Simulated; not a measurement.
## Electronic structure of HfZr$_{5}$Si$_{6}$O$_{24}$ (cell with a defect) in real space

Input

```
crystal:
  lattice:
    - [0.0, 6.6775195375, 0.0]
    - [-6.6775195375, 0.0, 0.0]
    - [3.3387597687, -3.3387597687, 9.0352168343]
  atoms:
    - { symbol: Hf, position: [0.3333333333, 0.3333333333, 0.6666666667] }
    - { symbol: Zr, position: [0.0, 0.0, 0.0] }
    - { symbol: Zr, position: [0.6666666667, 0.6666666667, 0.3333333333] }
    - { symbol: Zr, position: [0.5833333333, 0.0833333333, 0.1666666667] }
    - { symbol: Zr, position: [0.25, 0.75, 0.5] }
    - { symbol: Zr, position: [0.9166666667, 0.4166666667, 0.8333333333] }
    - { symbol: Si, position: [0.5, 0.5, 0.0] }
    - { symbol: Si, position: [0.1666666667, 0.1666666667, 0.3333333333] }
    - { symbol: Si, position: [0.8333333333, 0.8333333333, 0.6666666667] }
    - { symbol: Si, position: [0.0833333333, 0.5833333333, 0.1666666667] }
    - { symbol: Si, position: [0.75, 0.25, 0.5] }
    - { symbol: Si, position: [0.4166666667, 0.9166666667, 0.8333333333] }
    - { symbol: O, position: [0.2561285, 0.4398883867, 0.8797767734] }
    - { symbol: O, position: [0.9227951667, 0.1065550534, 0.2131101067] }
    - { symbol: O, position: [0.5894618333, 0.77322172, 0.54644344] }
    - { symbol: O, position: [0.02322172, 0.3394618333, 0.04644344] }
    - { symbol: O, position: [0.6898883867, 0.0061285, 0.3797767734] }
    - { symbol: O, position: [0.3565550534, 0.6727951667, 0.7131101067] }
    - { symbol: O, position: [0.02322172, 0.7069816067, 0.04644344] }
    - { symbol: O, position: [0.6898883867, 0.3736482734, 0.3797767734] }
    - { symbol: O, position: [0.3565550534, 0.0403149401, 0.7131101067] }
    - { symbol: O, position: [0.2903149401, 0.1065550534, 0.2131101067] }
    - { symbol: O, position: [0.9569816067, 0.77322172, 0.54644344] }
    - { symbol: O, position: [0.6236482734, 0.4398883867, 0.8797767734] }
    - { symbol: O, position: [0.5601116133, 0.7438715, 0.1202232266] }
    - { symbol: O, position: [0.22677828, 0.4105381667, 0.45355656] }
    - { symbol: O, position: [0.8934449466, 0.0772048333, 0.7868898933] }
    - { symbol: O, position: [0.3272048333, 0.6434449466, 0.2868898933] }
    - { symbol: O, position: [0.9938715, 0.3101116133, 0.6202232266] }
    - { symbol: O, position: [0.6605381667, 0.97677828, 0.95355656] }
    - { symbol: O, position: [0.9596850599, 0.6434449466, 0.2868898933] }
    - { symbol: O, position: [0.6263517266, 0.3101116133, 0.6202232266] }
    - { symbol: O, position: [0.2930183933, 0.97677828, 0.95355656] }
    - { symbol: O, position: [0.22677828, 0.0430183933, 0.45355656] }
    - { symbol: O, position: [0.8934449466, 0.7096850599, 0.7868898933] }
    - { symbol: O, position: [0.5601116133, 0.3763517266, 0.1202232266] }
  host:
    lattice:
      - [-3.3387597687, 3.3387597687, 3.0117389448]
      - [3.3387597687, -3.3387597687, 3.0117389448]
      - [3.3387597687, 3.3387597687, -3.0117389448]
    atoms:
      - { symbol: Zr, position: [0.0, 0.0, 0.0] }
      - { symbol: Zr, position: [0.75, 0.25, 0.5] }
      - { symbol: Si, position: [0.5, 0.5, 0.0] }
      - { symbol: Si, position: [0.25, 0.75, 0.5] }
      - { symbol: O, position: [0.1359052734, 0.3196651601, 0.8162401133] }
      - { symbol: O, position: [0.0696651601, 0.7534250468, 0.6837598867] }
      - { symbol: O, position: [0.0696651601, 0.3859052734, 0.3162401133] }
      - { symbol: O, position: [0.5034250468, 0.3196651601, 0.1837598867] }
      - { symbol: O, position: [0.6803348399, 0.4965749532, 0.8162401133] }
      - { symbol: O, position: [0.6140947266, 0.9303348399, 0.6837598867] }
      - { symbol: O, position: [0.2465749532, 0.9303348399, 0.3162401133] }
      - { symbol: O, position: [0.6803348399, 0.8640947266, 0.1837598867] }
basis:
  ecutwfc: 420
  xc_grid: 2
kpoints:
  mp_grid: { grid: [2, 2, 2], shift: [0.0, 0.0, 0.0] }
hamiltonian:
  xc: pbe
scf:
  occupations: { method: gaussian, width: 0.02 }
output:
  forces: true
  stress: false
  eigenvalues: true
  charged_corrections: { defect_position: [0.33333333, 0.33333333, 0.66666667] }
  write_density: true
  write_potential: true
  elf: true
  volumetric_format: npy
relax:
  adjacent_minimum: "off"
  f_tol: 0.03
  max_steps: 40
```

Command:

```sh
dft run input.yaml --threads 8 --pin off --max-ram 16384MiB --backend cpu --events-out ev --progress --plain --runs-dir out
```

The fields are those of the relaxed geometry.

The calculation used DFT PBE, scalar-relativistic, plane waves, PAW.

In a PAW calculation such maps are meaningful between the atoms, not at the nuclei.

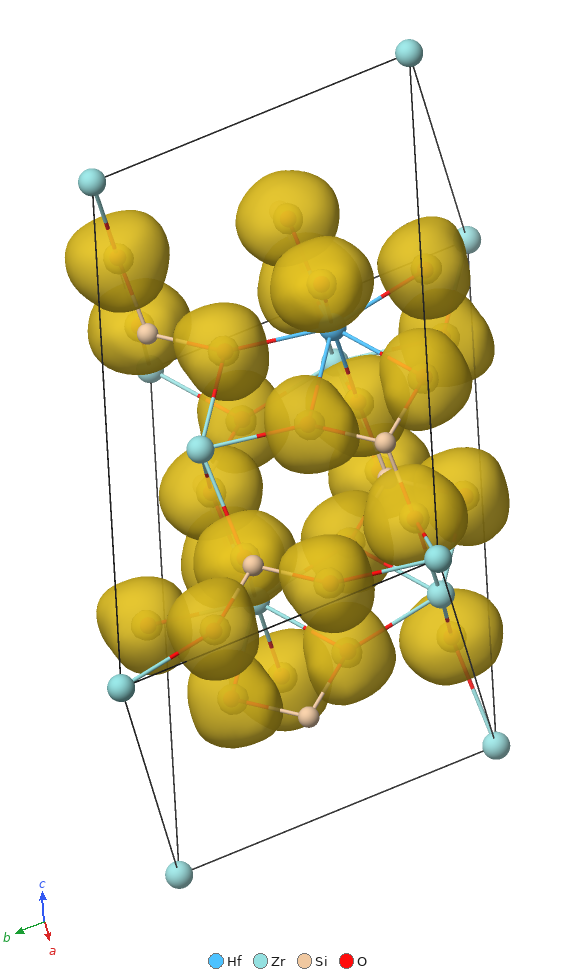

Figure 1. Isosurface of the electron localisation function at 0.6 (yellow), seen at an oblique angle. Only the valence region is drawn (cores and ρ < 0.01 e/Å³ removed). Sticks mark near contacts.

### Identify the bonds, lone pairs and shells in this picture.

At this value the surface marks out 24 regions on O in which the atom's valence shell and bonds are merged, counted in one cell of 36 atoms. Any copies at cell faces, edges or corners count once. Along the contacts the grid gives the following. Si–O (1.64 Å): the ELF peaks at about 0.85 between the atoms; a polar covalent bond. Hf–O (2.15 Å): the ELF peaks at about 0.85 in the valence shell of O, 0.6 Å from its nucleus, and drops to about 0.15 between the two atoms; no shared electron pair shows on this line.

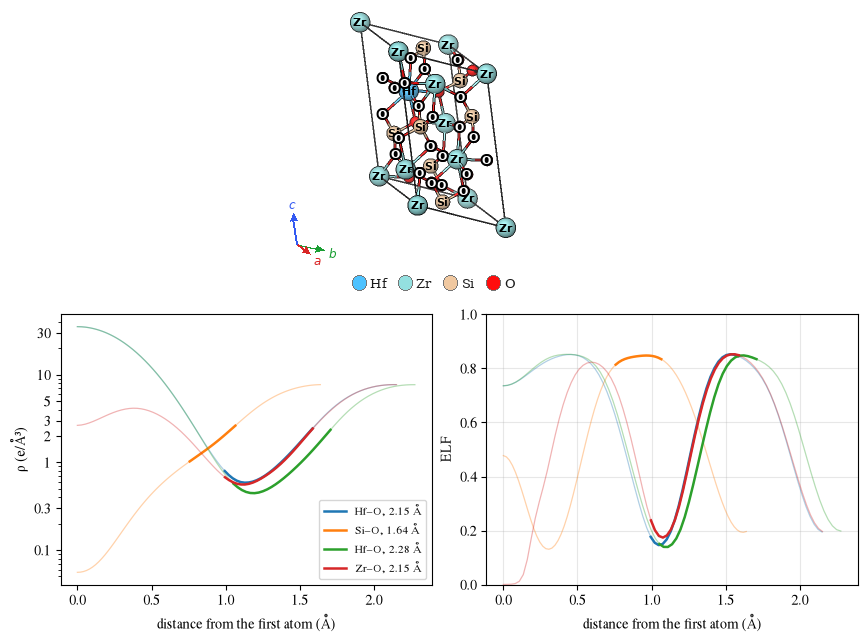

Figure 2. Valence pseudo-density and electron localisation function along straight lines between neighbouring atoms. Thin, pale parts lie inside the atomic spheres. The structure is drawn too.

### What can be read from the curves?

Hf–O (2.15 Å): the density is about 0.62 e/Å³ at the midpoint; the ELF peaks at about 0.85 in the valence shell of O, 0.6 Å from its nucleus, and drops to about 0.15 between the two atoms; no shared electron pair shows on this line.
Si–O (1.64 Å): ρ at the midpoint is about 1.2 e/Å³; the ELF peaks at about 0.85 between the atoms (a shared but strongly polarised pair).
Hf–O (2.28 Å): ρ is about 0.46 e/Å³ halfway; the ELF peaks at about 0.85 in the valence shell of O, 0.7 Å from its nucleus, and drops to about 0.15 between the two atoms; no shared electron pair shows on this line.
Zr–O (2.15 Å): the density is about 0.57 e/Å³ at the midpoint; the ELF peaks at about 0.85 in the valence shell of O, 0.6 Å from its nucleus, and drops to about 0.15 between the two atoms: no localised pair shows between them.

### Does the calculation make it a metal, or give it a gap?

It is gapped, with a Kohn–Sham gap of 4.6 eV at the computed k-points, an upper bound to the gap of this method.

Run time: the PBE relaxation behind this (36 atoms in its input) took 9.8 s on 8 threads of Arm Neoverse V1, with a peak memory of 1.5 GiB. The machine was shared, so the time is rough. The program was a development build.
